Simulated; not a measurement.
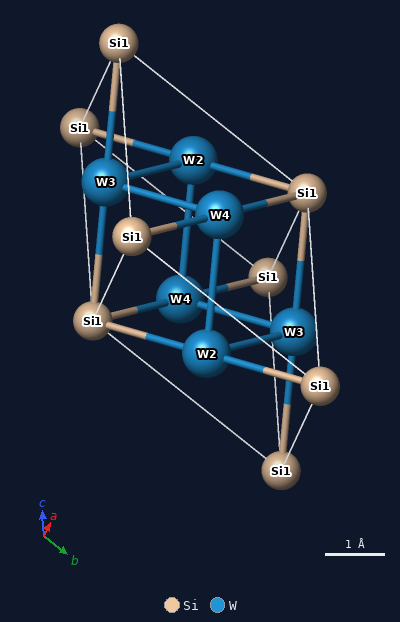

**Figure 1.** The input geometry of the first run (ball-and-stick view of the cell of the calculation, seen at an oblique angle; atoms are numbered from 1 in the order of the input). An atom can appear more than once, as a periodic image.

# W₃Si: a changed input and its effect

System: W₃Si (Im-3m, 4 atoms in the cell).
Method of the first run: DFT PBE, scalar-relativistic, plane waves, PAW, no spin polarisation.

The structure derives from a Materials Project entry. Text and figures count atoms from 1; the logs count them from 0 in places.

## Input file, the first run
```yaml
crystal:
  lattice:
    - [-2.4735778813, 2.4735778813, 2.4735778813]
    - [2.4735778813, -2.4735778813, 2.4735778813]
    - [2.4735778813, 2.4735778813, -2.4735778813]
  atoms:
    - { symbol: Si, position: [0.0, 0.0, 0.0] }
    - { symbol: W, position: [0.5, 0.5, 0.0] }
    - { symbol: W, position: [0.5, 0.0, 0.5] }
    - { symbol: W, position: [0.0, 0.5, 0.5] }
basis:
  ecutwfc: 420
kpoints:
  mp_grid: { grid: [14, 14, 14] }
hamiltonian:
  xc: pbe
scf:
  occupations: { method: gaussian, width: 0.15 }
output:
  forces: true
  stress: true
  eigenvalues: true
```

Command:
```bash
dft run input.yaml --threads 2 --pin off --max-ram 5120MiB --backend cpu --events-out ev --progress --plain --runs-dir out
```

Hardware: 2 threads of Arm Neoverse V2, 24 GiB of memory available, shared host.

## Output, shortened to warnings, some set-up lines, iterations and results (the first run)
```
Basis set: ecut = 420 eV, 1205 PW (Γ), exchange–correlation on 60×60×60 points (8 copies of the dense FFT grid, shifted against one another)
Symmetry: 48 space group operations
k-points: 104 of 2744
Initial density: superposition of atomic densities (neutral atoms: chi_scale 0, normalization atom), corrected by the library's trained network
[...]
SCF iter   1: F=—  HF=-31783.798393 eV  |F-HF|=—  |Δ(HF+E_count)|=         —  Δρ=6.74e-3  dr2=2.69e-2  ethr=1.77e-3  ⟨swp⟩=5.0  Hψ=12502  notcnv=0
SCF iter   2: F=—  HF=-31783.794576 eV  |F-HF|=—  |Δ(HF+E_count)|=   3.82e-3  Δρ=3.79e-3  dr2=8.91e-3  ethr=5.85e-5  ⟨swp⟩=1.0  Hψ=3745  notcnv=0
SCF iter   3: F=—  HF=-31783.793285 eV  |F-HF|=—  |Δ(HF+E_count)|=   1.29e-3  Δρ=4.10e-4  dr2=6.24e-5  ethr=1.94e-5  ⟨swp⟩=2.0  Hψ=4020  notcnv=0
SCF iter   4: F=—  HF=-31783.793265 eV  |F-HF|=—  |Δ(HF+E_count)|=   1.95e-5  Δρ=5.08e-5  dr2=1.04e-6  ethr=1.36e-7  ⟨swp⟩=2.1  Hψ=4155  notcnv=0
SCF iter   5: F=-31783.793266 eV  HF=-31783.793266 eV  |F-HF|=5.92e-9  |Δ(HF+E_count)|=   1.59e-7  Δρ=1.00e-5  dr2=3.37e-8  ethr=2.26e-9  ⟨swp⟩=2.0  Hψ=4114  notcnv=0
SCF iter   6: F=-31783.793266 eV  HF=-31783.793266 eV  |F-HF|=7.64e-11  |Δ(HF+E_count)|=   1.08e-8  Δρ=1.52e-6  dr2=9.49e-10  ethr=7.32e-11  ⟨swp⟩=3.2  Hψ=10310  notcnv=0
SCF 1 converged in 6 iterations: F = -31783.793266 eV  dr2 = 9.49e-10
SCF converged after 6 iterations
Free energy (F): -31783.793266 eV
Harris-Foulkes:  -31783.793266 eV  (|F-HF|=7.64e-11)
Internal energy: -31783.749679 eV  (E = F + TS)
E sigma→0 (E₀):  -31783.771472 eV
Entropy (-TS):   -0.043587 eV (-10.897 meV/atom)
Fermi energy:    20.100550 eV
--- Per-component energies (eV) ---
  E_band       = -284.740508
  E_kinetic    = 1411.335160
  E_local      = -2370.578579  (includes V_loc(G=0)·N_el)
  E_nonlocal   = 38.953373
  E_hartree    = 893.186290
  E_xc         = -860.801689
  E_vxc        = -769.714995  (∫ρ·V_xc dr)
  E_paw        = -26203.926536  (= ΣΔE_a)
  E_vpaw       = -381.107774  (= ΣTr[D̂ρ^β])
  E_aug_tail   = -0.000178  (compensation charges beyond the density's cutoff)
  E_ewald      = -4691.917520
  E_smearing   = -0.043587  (= −TS)
  E_closure    = -0.000000  (closes the sum)
  Σ components = -31783.793266   (vs F -31783.793266, Δ=0.00e0)
--- Forces (eV/Å), atoms counted from 1 ---
  atom   1  Si    -0.00000000     0.00000000    -0.00000000
  atom   2  W      0.00000000    -0.00000000    -0.00000000
  atom   3  W      0.00000000     0.00000000    -0.00000000
  atom   4  W     -0.00000000    -0.00000000     0.00000000
  max |Σ_I F_I| component: 5.44e-29 eV/Å
--- Stress (GPa, compression-positive) ---
       40.342754       0.000000      -0.000000
        0.000000      40.342754      -0.000000
       -0.000000      -0.000000      40.342754
  P = ⅓ Tr σ = 40.3428 GPa (403.428 kbar)
```

For the second run the input was changed thus:
```diff
-    - [-2.4735778813, 2.4735778813, 2.4735778813]
-    - [2.4735778813, -2.4735778813, 2.4735778813]
-    - [2.4735778813, 2.4735778813, -2.4735778813]
+    - [-2.7339545003, 2.7339545003, 2.538672036]
+    - [2.7339545003, -2.7339545003, 2.538672036]
+    - [2.7339545003, 2.7339545003, -2.538672036]
```

Predict how the results change.

With the same functional and potentials, the second run lies 175.8 meV per atom lower. The pressure goes from 40.34 to −9.97 GPa. The volume per atom goes from 15.13 to 18.98 Å³. The number of SCF iterations is the same. The irreducible k-points go from 104 to 244. The plane waves at Γ go from 1205 to 1497. On the same kind of shared host the second run took about 3.1 times as long.

## Output, shortened to warnings, some set-up lines, iterations and results (the second run)
```
Basis set: ecut = 420 eV, 1497 PW (Γ), exchange–correlation on 64×64×64 points (8 copies of the dense FFT grid, shifted against one another)
Symmetry: 16 space group operations
k-points: 244 of 2744
Initial density: superposition of atomic densities (neutral atoms: chi_scale 0, normalization atom), corrected by the library's trained network
[...]
SCF iter   1: F=—  HF=-31784.504948 eV  |F-HF|=—  |Δ(HF+E_count)|=         —  Δρ=7.62e-3  dr2=6.22e-2  ethr=1.77e-3  ⟨swp⟩=5.0  Hψ=28197  notcnv=0
SCF iter   2: F=—  HF=-31784.498656 eV  |F-HF|=—  |Δ(HF+E_count)|=   6.29e-3  Δρ=4.07e-3  dr2=1.62e-2  ethr=1.35e-4  ⟨swp⟩=1.0  Hψ=8784  notcnv=0
SCF iter   3: F=—  HF=-31784.496602 eV  |F-HF|=—  |Δ(HF+E_count)|=   2.05e-3  Δρ=3.99e-4  dr2=8.80e-5  ethr=3.53e-5  ⟨swp⟩=2.0  Hψ=9327  notcnv=0
SCF iter   4: F=—  HF=-31784.496599 eV  |F-HF|=—  |Δ(HF+E_count)|=   3.60e-6  Δρ=6.45e-5  dr2=2.43e-6  ethr=1.91e-7  ⟨swp⟩=2.0  Hψ=9576  notcnv=0
SCF iter   5: F=-31784.496599 eV  HF=-31784.496599 eV  |F-HF|=9.84e-9  |Δ(HF+E_count)|=   4.08e-7  Δρ=1.18e-5  dr2=7.11e-8  ethr=5.28e-9  ⟨swp⟩=2.1  Hψ=9651  notcnv=0
SCF iter   6: F=-31784.496599 eV  HF=-31784.496599 eV  |F-HF|=1.43e-9  |Δ(HF+E_count)|=   2.05e-8  Δρ=2.26e-6  dr2=2.18e-9  ethr=1.54e-10  ⟨swp⟩=3.2  Hψ=24700  notcnv=0
SCF 1 converged in 6 iterations: F = -31784.496599 eV  dr2 = 2.18e-9
SCF converged after 6 iterations
Free energy (F): -31784.496599 eV
Harris-Foulkes:  -31784.496599 eV  (|F-HF|=1.43e-9)
Internal energy: -31784.440929 eV  (E = F + TS)
E sigma→0 (E₀):  -31784.468764 eV
Entropy (-TS):   -0.055670 eV (-13.918 meV/atom)
Fermi energy:    15.337611 eV
--- Per-component energies (eV) ---
  E_band       = -493.493012
  E_kinetic    = 1377.758729
  E_local      = -2831.597949  (includes V_loc(G=0)·N_el)
  E_nonlocal   = 33.805640
  E_hartree    = 1028.794683
  E_xc         = -848.501173
  E_vxc        = -753.395011  (∫ρ·V_xc dr)
  E_paw        = -26200.684813  (= ΣΔE_a)
  E_vpaw       = -377.653652  (= ΣTr[D̂ρ^β])
  E_aug_tail   = -0.000179  (compensation charges beyond the density's cutoff)
  E_ewald      = -4344.015866
  E_smearing   = -0.055670  (= −TS)
  E_closure    = -0.000000  (closes the sum)
  Σ components = -31784.496599   (vs F -31784.496599, Δ=0.00e0)
--- Forces (eV/Å), atoms counted from 1 ---
  atom   1  Si    -0.00000000     0.00000000     0.00000000
  atom   2  W      0.00000000     0.00000000    -0.00000000
  atom   3  W      0.00000000     0.00000000     0.00000000
  atom   4  W      0.00000000     0.00000000     0.00000000
  max |Σ_I F_I| component: 4.60e-29 eV/Å
--- Stress (GPa, compression-positive) ---
      -15.960708      -0.000000       0.000000
       -0.000000     -15.960708      -0.000000
       -0.000000       0.000000       2.002116
  P = ⅓ Tr σ = -9.9731 GPa (-99.731 kbar)
```

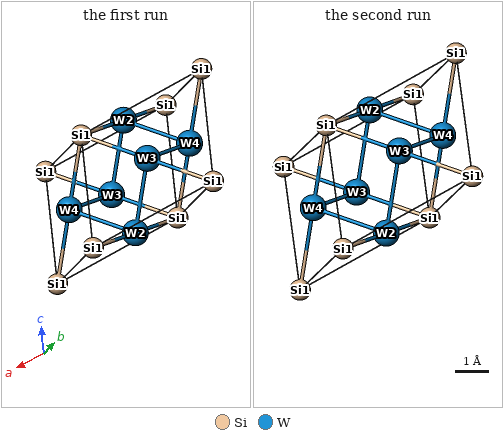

**Figure 2.** The two input geometries at one scale (ball-and-stick view of the cell of the calculation, seen at an oblique angle). No atom moves by more than 0.005 Å relative to the cell. The volume changes by +25.4 %, with a = b = c 4.284 → 4.625 Å (+8.0 %), α 109.5° → 107.5°, β 109.5° → 107.5°, γ 109.5° → 113.4°. Among the contacts that change: Si1–W3 2.474 → 2.734 Å, W2–W3 2.474 → 2.734 Å, Si1–W2 2.474 → 2.539 Å, W3–W4 2.474 → 2.539 Å.

## The two runs side by side

| quantity | the first run | the second run |
| --- | --- | --- |
| outcome | converged | converged |
| free energy per atom (eV) | −7945.9483 | −7946.1241 |
| energy per atom, smearing taken to zero (eV) | −7945.9429 | −7946.1172 |
| gap on the mesh (eV) | 0.00 | 0.00 |
| pressure (GPa) | 40.34 | −9.97 |
| volume per atom (Å³) | 15.13 | 18.98 |
| largest force (eV/Å) | 0.000 | 0.000 |
| SCF iterations | 6 | 6 |
| irreducible k-points | 104 | 244 |
| plane waves at Γ | 1205 | 1497 |
| wall time (shared host) | 2.9 s | 9.2 s |

For both runs: Spin–orbit coupling is left out, which matters for W. For the first run: The cell is under a pressure of 40 GPa at this level, so it is not at its volume of zero pressure.
